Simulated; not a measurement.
System: Ga.

```yaml
crystal:
  lattice:
    - [2.90000, 0.00000, 0.00000]
    - [0.00000, 8.13000, 0.00000]
    - [0.00000, 0.00000, 3.17000]
  atoms:
    - { symbol: Ga, position: [0.00000, 0.13534, 0.74993] }
    - { symbol: Ga, position: [0.50000, 0.63534, 0.74993] }
    - { symbol: Ga, position: [0.49847, 0.36313, 0.25007] }
    - { symbol: Ga, position: [0.99847, 0.86313, 0.25007] }
```

Space group P2₁/m (the run itself found P-1); changed on purpose from its base cell (atoms shaken by about 0.15 Å, then relaxed in the fixed cell).

These are results of an electronic-structure code, DFT, PBEsol, PAW with the program's default frozen-core files, scalar-relativistic, not measurements.

Question: Predict the valence pseudo-density and electron localisation function between the atoms.

Answer: Ga–Ga (2.90 Å): ρ is about 0.19 e/Å³ halfway; the ELF is about 0.40 at the midpoint.

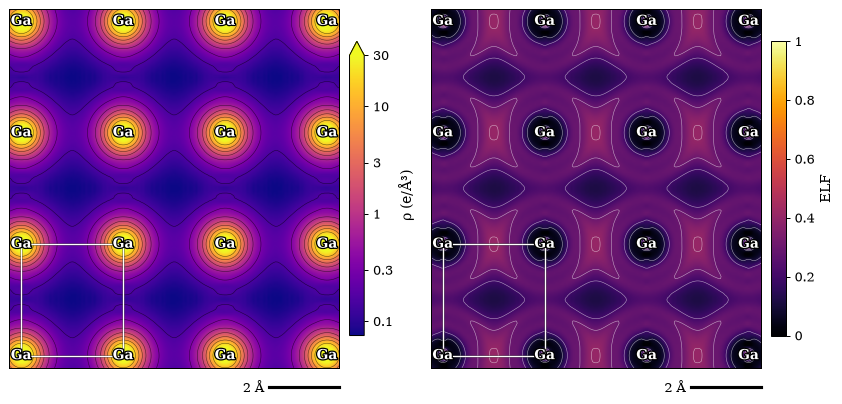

Computed valence pseudo-density and electron localisation function on the (010) plane of the standardised cell, in this order. 

In a PAW calculation such maps are meaningful between the atoms, not at the nuclei.

Cost: the run behind this (2 atoms in its input) took 31 s of wall time on one thread (processor not recorded). Launch command: `dft run input.yaml --threads 1 --pin off --max-ram 2048MiB --backend cpu --events-out ev --progress --plain --runs-dir out`. The program was a development build.
